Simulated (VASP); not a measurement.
**Geometry relaxation, with input and output: VO2**

The run: geometry relaxation of VO2 (C2/m, 12 atoms in the cell). Method and program: Kohn-Sham DFT of a periodic cell, RPBE with D3, VASP PAW PBE potentials, recommended (VASP 6.6.1).

The structure derives from an entry of the Crystallography Open Database. The run did not end well.

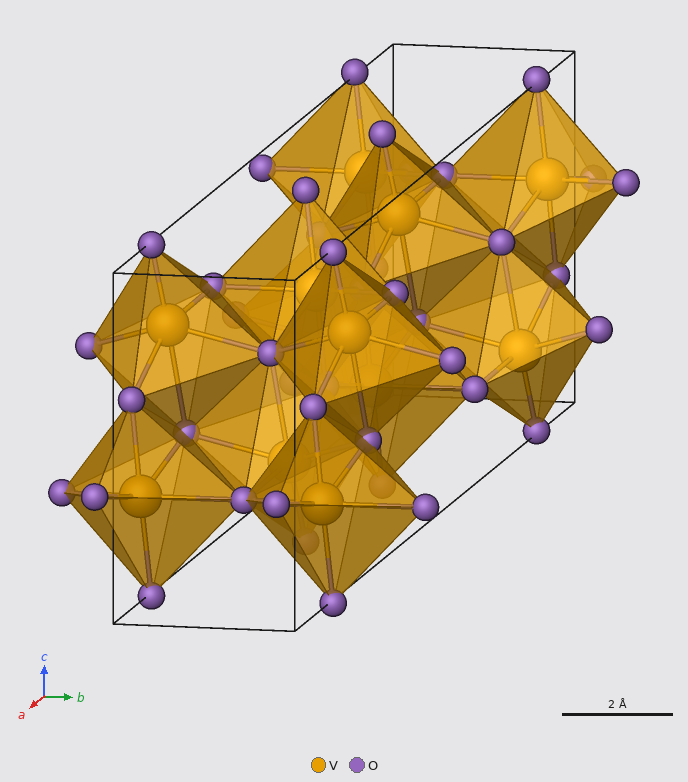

The structure as given in the input (polyhedral view of the cell 2 times as large as that of the calculation, set on its symmetry axes, seen at an oblique angle; polyhedra are completed across the faces of the cell).

### INCAR
```
PREC     = Accurate       # precision mode
ENCUT    = 600            # plane-wave cutoff, eV
EDIFF    = 1E-7           # SCF threshold, eV
ISMEAR   = -1             # smearing method
SIGMA    = 0.05           # smearing width, eV
LREAL    = F              # projectors in reciprocal space
LASPH    = T              # aspherical terms in the spheres
NELM     = 120            # most SCF steps
ALGO     = Normal         # electronic algorithm
ISIF     = 3              # what is computed and relaxed
LWAVE    = F              # write WAVECAR
LCHARG   = F              # write CHGCAR
ISPIN    = 2              # spin polarisation
MAGMOM   = 2 2 2 2 0 0 0 0 0 0 0 0 # initial moments
LORBIT   = 11             # projections on sites
LMAXMIX  = 4              # l up to which the mixer works
GGA      = RP             # functional
IVDW     = 11             # dispersion correction
IBRION   = 2              # ionic algorithm
NSW      = 40             # ionic steps
EDIFFG   = -0.005         # ionic threshold
```

### KPOINTS
```
Automatic mesh
0
Gamma
  8 8 5
```

### POSCAR
```
VO2
1.0
    6.0150000000     -1.8465000000      0.0000000000
    6.0150000000      1.8465000000      0.0000000000
   -1.7803600742      0.0000000000      6.1682021697
V O
4 8
Direct
    0.0980000000      0.0980000000      0.7000000000
    0.9020000000      0.9020000000      0.3000000000
    0.1950000000      0.1950000000      0.2750000000
    0.8050000000      0.8050000000      0.7250000000
    0.2620000000      0.2620000000      0.6270000000
    0.7380000000      0.7380000000      0.3730000000
    0.0660000000      0.0660000000      0.4050000000
    0.9340000000      0.9340000000      0.5950000000
    0.1370000000      0.1370000000      0.0090000000
    0.8630000000      0.8630000000      0.9910000000
    0.3580000000      0.3580000000      0.2710000000
    0.6420000000      0.6420000000      0.7290000000
```

Launched with:
```bash
cat potpaw_PBE.64/V_sv/POTCAR potpaw_PBE.64/O/POTCAR > POTCAR
mpirun -np 1 vasp_std > vasp.out
```

### OSZICAR
```
N       E                     dE             d eps       ncg     rms          rms(c)
DAV:   1     0.154487733720E+04    0.15449E+04   -0.62568E+04 24272   0.187E+03
DAV:   2     0.582422198664E+02   -0.14866E+04   -0.14074E+04 25376   0.557E+02
DAV:   3    -0.124065258837E+03   -0.18231E+03   -0.17836E+03 26160   0.191E+02
DAV:   4    -0.129289034373E+03   -0.52238E+01   -0.51033E+01 29688   0.328E+01
DAV:   5    -0.129389672129E+03   -0.10064E+00   -0.99999E-01 27800   0.443E+00    0.721E+01
DAV:   6    -0.105158567282E+03    0.24231E+02   -0.22784E+02 30728   0.878E+01    0.335E+01
DAV:   7    -0.103793743309E+03    0.13648E+01   -0.12038E+02 31272   0.764E+01    0.349E+01
DAV:   8    -0.100750781697E+03    0.30430E+01   -0.22309E+01 29904   0.209E+01    0.259E+01
DAV:   9    -0.980751241636E+02    0.26757E+01   -0.10477E+01 31416   0.180E+01    0.591E+00
DAV:  10    -0.981947349448E+02   -0.11961E+00   -0.17310E+00 29792   0.645E+00    0.318E+00
```

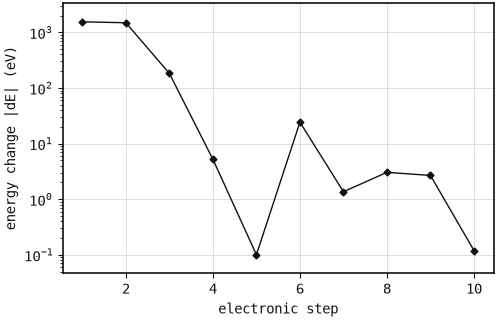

Convergence of the self-consistent field: energy change |dE| against the electronic step. It takes 10 electronic steps. The density is held fixed in the first few steps, and dE rises again when its update begins.

### Parts of OUTCAR
```
PREC = Accurate
   ENCUT = 600
   EDIFF = 1E-7
   ISMEAR = -1
   LREAL = F
   LASPH = T
   NELM = 120
   ISIF = 3
   ISPIN = 2
   LORBIT = 11
   GGA = RP
   IVDW = 11
   IBRION = 2
   NSW = 40
   EDIFFG = -0.005
 IVDW          = 11
 VDW_S6        =  1.00000000  s6, scaling of the dipole-dipole dispersion
 VDW_S8        =  0.51400000  s8, scaling of the dipole-quadrupole dispersion
 VDW_RADIUS    = 50.20216178  two-body interaction cutoff (in Angstroms)
 VDW_CNRADIUS  = 21.16708996  CN, coordination number cutoff (in Angstroms)

 ion  position               nearest neighbor table
   1  0.098  0.098  0.700-   7 1.83   8 1.90   9 1.91  12 1.92  12 1.92   5 2.15
   2  0.902  0.902  0.300-   8 1.83   7 1.90  10 1.91  11 1.92  11 1.92   6 2.15
   3  0.195  0.195  0.275-   9 1.66   7 1.96  11 1.97   6 1.97   6 1.97   5 2.18
   4  0.805  0.805  0.725-  10 1.66   8 1.96  12 1.97   5 1.97   5 1.97   6 2.18
   5  0.262  0.262  0.627-   4 1.97   4 1.97   1 2.15   3 2.18
   6  0.738  0.738  0.373-   3 1.97   3 1.97   2 2.15   4 2.18
   7  0.066  0.066  0.405-   1 1.83   2 1.90   3 1.96
   8  0.934  0.934  0.595-   2 1.83   1 1.90   4 1.96
   9  0.137  0.137  0.009-   3 1.66   1 1.91
  10  0.863  0.863  0.991-   4 1.66   2 1.91
  11  0.358  0.358  0.271-   2 1.92   2 1.92   3 1.97
  12  0.642  0.642  0.729-   1 1.92   1 1.92   4 1.97

  LATTYP: Found a base centered monoclinic cell.
 ALAT       =    12.0300000000
 B/A-ratio  =     0.3069825436
 C/A-ratio  =     0.5336658354
 COS(beta)  =    -0.2773146533

  Lattice vectors:

 A1 = (   6.0150000000,  -1.8465000000,   0.0000000000)
 A2 = (   6.0150000000,   1.8465000000,   0.0000000000)
 A3 = (  -1.7803600742,   0.0000000000,   6.1682021697)

Analysis of symmetry for initial positions (statically):
=====================================================================
 Subroutine PRICEL returns:
 Original cell was already a primitive cell.

 Routine SETGRP: Setting up the symmetry group for a
 base centered monoclinic supercell.

 Subroutine GETGRP returns: Found  4 space group operations
 (whereof  4 operations were pure point group operations)
 out of a pool of  4 trial point group operations.

The static configuration has the point symmetry C_2h.

Analysis of symmetry for dynamics (positions and initial velocities):
=====================================================================
 Subroutine PRICEL returns:
 Original cell was already a primitive cell.

 Routine SETGRP: Setting up the symmetry group for a
 base centered monoclinic supercell.

 Subroutine GETGRP returns: Found  4 space group operations
 (whereof  4 operations were pure point group operations)
 out of a pool of  4 trial point group operations.

The dynamic configuration has the point symmetry C_2h.

Analysis of structural, dynamic, and magnetic symmetry:
=====================================================================
 Subroutine PRICEL returns:
 Original cell was already a primitive cell.

 Routine SETGRP: Setting up the symmetry group for a
 base centered monoclinic supercell.

 Subroutine GETGRP returns: Found  4 space group operations
 (whereof  4 operations were pure point group operations)
 out of a pool of  4 trial point group operations.

The overall configuration has the point symmetry C_2h.

 Subroutine INISYM returns: Found  4 space group operations
 (whereof  4 operations are pure point group operations),
 and found     1 'primitive' translations

----------------------------------------------------------------------------------------

                                     Primitive cell

  volume of cell :     137.0167

  direct lattice vectors                    reciprocal lattice vectors
     6.015000000 -1.846500000  0.000000000     0.083125520 -0.270782562  0.023992948
     6.015000000  1.846500000  0.000000000     0.083125520  0.270782562  0.023992948
    -1.780360074  0.000000000  6.168202170     0.000000000  0.000000000  0.162121794

  length of vectors
     6.292041580  6.292041580  6.420000000     0.284268727  0.284268727  0.162121794

  position of ions in fractional coordinates (direct lattice)
     0.098000000  0.098000000  0.700000000
     0.902000000  0.902000000  0.300000000
     0.195000000  0.195000000  0.275000000
     0.805000000  0.805000000  0.725000000
     0.262000000  0.262000000  0.627000000
     0.738000000  0.738000000  0.373000000
     0.066000000  0.066000000  0.405000000
     0.934000000  0.934000000  0.595000000
     0.137000000  0.137000000  0.009000000
     0.863000000  0.863000000  0.991000000
     0.358000000  0.358000000  0.271000000
     0.642000000  0.642000000  0.729000000

  ion indices of the primitive-cell ions
   primitive index   ion index
                 1           1
                 2           2
                 3           3
                 4           4
                 5           5
                 6           6
                 7           7
                 8           8
                 9           9
                10          10
                11          11
                12          12

----------------------------------------------------------------------------------------

 KPOINTS: Automatic mesh

Automatic generation of k-mesh.
 Grid dimensions read from file:
 generate k-points for:    8    8    5

 Generating k-lattice:

  Cartesian coordinates                     Fractional coordinates (reciprocal lattice)
     0.010390690 -0.033847820  0.002999119     0.125000000  0.000000000 -0.000000000
     0.010390690  0.033847820  0.002999119     0.000000000  0.125000000 -0.000000000
     0.000000000  0.000000000  0.032424359     0.000000000  0.000000000  0.200000000

  Length of vectors
     0.035533591  0.035533591  0.032424359

  Shift w.r.t. Gamma in fractional coordinates (k-lattice)
     0.000000000  0.000000000  0.000000000

 Subroutine IBZKPT returns following result:
 ===========================================

 Found     93 irreducible k-points:

 Following reciprocal coordinates:
            Coordinates               Weight
  0.000000  0.000000  0.000000      1.000000
  0.125000  0.000000  0.000000      4.000000
  0.250000  0.000000  0.000000      4.000000
  0.375000  0.000000  0.000000      4.000000
  0.500000  0.000000  0.000000      2.000000
  0.125000  0.125000  0.000000      2.000000
  0.250000  0.125000  0.000000      4.000000
  0.375000  0.125000  0.000000      4.000000
  0.500000  0.125000  0.000000      4.000000
 -0.375000  0.125000  0.000000      4.000000
 -0.250000  0.125000 -0.000000      4.000000
 -0.125000  0.125000  0.000000      2.000000
  0.250000  0.250000  0.000000      2.000000
  0.375000  0.250000  0.000000      4.000000
  0.500000  0.250000  0.000000      4.000000
 -0.375000  0.250000  0.000000      4.000000
 -0.250000  0.250000  0.000000      2.000000
  0.375000  0.375000  0.000000      2.000000
  0.500000  0.375000  0.000000      4.000000
 -0.375000  0.375000  0.000000      2.000000
  0.500000  0.500000  0.000000      1.000000
  0.000000  0.000000  0.200000      2.000000
  0.125000  0.000000  0.200000      4.000000
  0.250000  0.000000  0.200000      4.000000
 [... further k-points ...]
   k-points           NKPTS =     93   k-points in BZ     NKDIM =     93   number of bands    NBANDS=     64
   number of dos      NEDOS =    301   number of ions     NIONS =     12
   total plane-waves  NPLWV = 135000
   dimension x,y,z NGX =    50 NGY =   50 NGZ =   54
   dimension x,y,z NGXF=   100 NGYF=  100 NGZF=  108
   ions per type =               4   8
   NGX,Y,Z   is equivalent  to a cutoff of  13.21, 13.21, 13.98 a.u.
   NGXF,Y,Z  is equivalent  to a cutoff of  26.42, 26.42, 27.97 a.u.
 SYSTEM =  unknown system
   PREC   = accura    normal or accurate (medium, high low for compatibility)
   ISTART =      0    job   : 0-new  1-cont  2-samecut
   ICHARG =      2    charge: 1-file 2-atom 10-const
   ISPIN  =      2    spin polarized calculation?
   LNONCOLLINEAR =      F non collinear calculations
   LSORBIT =      F    spin-orbit coupling
   LASPH  =      T    aspherical Exc in radial PAW
   ENCUT  =  600.0 eV  44.10 Ry    6.64 a.u.  12.57 12.57 12.82*2*pi/ulx,y,z
   NELM   =    120;   NELMIN=  2; NELMDL= -5     # of ELM steps
   EDIFF  = 0.1E-06   stopping-criterion for ELM
   LREAL  =      F    real-space projection
   EDIFFG = -.5E-02   stopping-criterion for IOM
   NSW    =     40    number of steps for IOM
   IBRION =      2    ionic relax: 0-MD 1-quasi-New 2-CG
   NFREE  =      1    steps in history (QN), initial steepest desc. (CG)
   ISIF   =      3    stress and relaxation
   ISYM   =      2    0-nonsym 1-usesym 2-fastsym
   POTIM  = 0.5000    time-step for ionic-motion
   TEBEG  =    0.0;   TEEND  =   0.0 temperature during run
   PSTRESS=    0.0 pullay stress
   NELECT =     100.0000    total number of electrons
   NUPDOWN=      -1.0000    fix difference up-down
   EMIN   =  10.00;   EMAX   =-10.00  energy-range for DOS
   EFERMI =   0.00;   METHOD = LEGACY
   ISMEAR =    -1;   SIGMA  =   0.05  broadening in eV -4-tet -1-fermi 0-gaus
   EFERMI_NEDOS =   21; number of points for ismear=-14 and -15
   IALGO  =     38    algorithm
   IMIX   =      4    mixing-type and parameters
     AMIX     =   0.40;   BMIX     =  1.00
     AMIX_MAG =   1.60;   BMIX_MAG =  1.00
  volume/ion in A,a.u.               =      11.42        77.05
  Fermi-wavevector in a.u.,A,eV,Ry     =   1.473953  2.785367 29.559169  2.172538
  Thomas-Fermi vector in A             =   2.588783
   LORBIT       =     11    0 simple, 1 ext, 2 COOP (PROOUT), +10 PAW based schemes
   GGA     = RP    functional components
   LHFCALC =     F    Hartree Fock is set to
   AEXX    =    0.0000 exact exchange contribution
   IVDW    =    11    specifies the selected vdW correction
   LEPSILON=     F    determine dielectric tensor
   LRPA    =     F    only Hartree local field effects (RPA)
 conjugate gradient relaxation of ions
 spin polarized calculation
  energy-cutoff  :      600.00
  volume of cell :      137.02
 maximum number of plane-waves:      4610
   NGX = 25   NGY = 25   NGZ = 25

 number of electron     100.0000000 magnetization       8.0000000

 number of electron      99.9999994 magnetization       3.9525849

 Free energy of the ion-electron system (eV)
  ---------------------------------------------------
  ext. energy  EPLUGINS =         0.00000000
  ---------------------------------------------------
  free energy    TOTEN  =       -98.19473494 eV

  energy without entropy =      -98.15855198  energy(sigma->0) =      -98.17664346
```

### What the run reported

```json
{"quantity": "outcome", "value": "stopped at the time limit"}
{"quantity": "space group (tolerance 0.01 Å)", "value": "C2/m (12)"}
{"quantity": "hardware", "value": "1 thread of AMD EPYC (Zen 5), 192 GiB of memory available, shared host"}
{"quantity": "wall time", "value": "26 min"}
```

### Diagnosis

The run was cut off by its time limit, so the output is incomplete.
